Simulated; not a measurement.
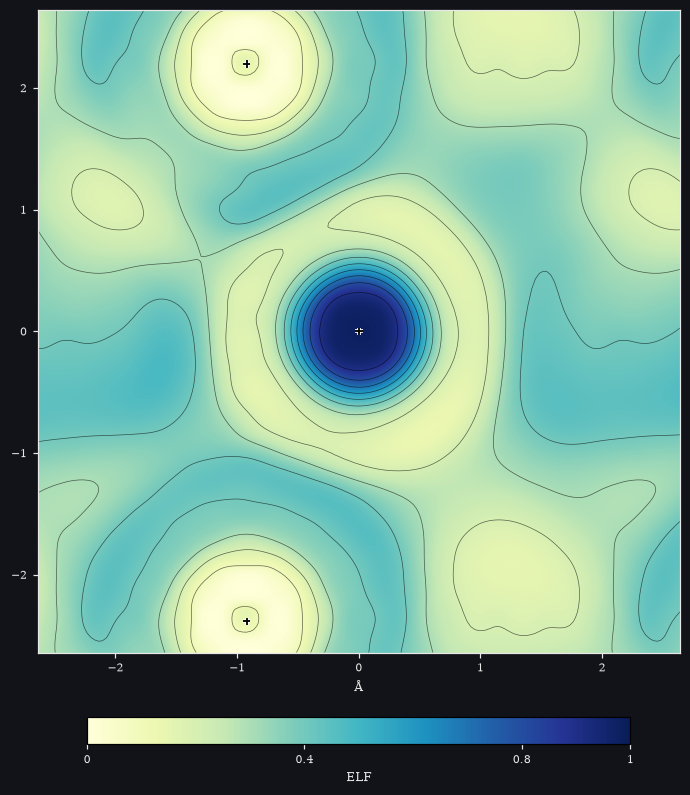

The electron localisation function on a plane through atoms (crosses mark nuclei in the plane).

Computed with DFT PBE+D3(BJ), scalar-relativistic, plane waves, PAW.

Candidates:
A. CoGe, a = 4.58 Å, b = 4.58 Å, c = 4.58 Å, α = 90.00°, β = 90.00°, γ = 90.00°. Space group P2₁3; a structure from a database of computed crystals, not necessarily the ambient phase; computed without spin polarisation.
B. SiGe16H8 (slab), a = 8.06 Å, b = 8.06 Å, c = 25.63 Å, α = 90.00°, β = 90.00°, γ = 120.00°. 

**Which system is this?**

Candidate A: CoGe on the (100) plane of the conventional cell, which holds Co and Ge. Co–Ge (2.38 Å): the ELF is about 0.40 at the midpoint. Co–Ge (2.56 Å): the ELF is about 0.40 at the midpoint.

Of two timed runs behind this (inputs of 8 to 25 atoms), the shorter needed 86 s of wall time and the longer 2.8 min, on 2 to 4 threads of Intel Xeon Platinum 8488C (Sapphire Rapids). The hosts were shared, and the program was a development build.
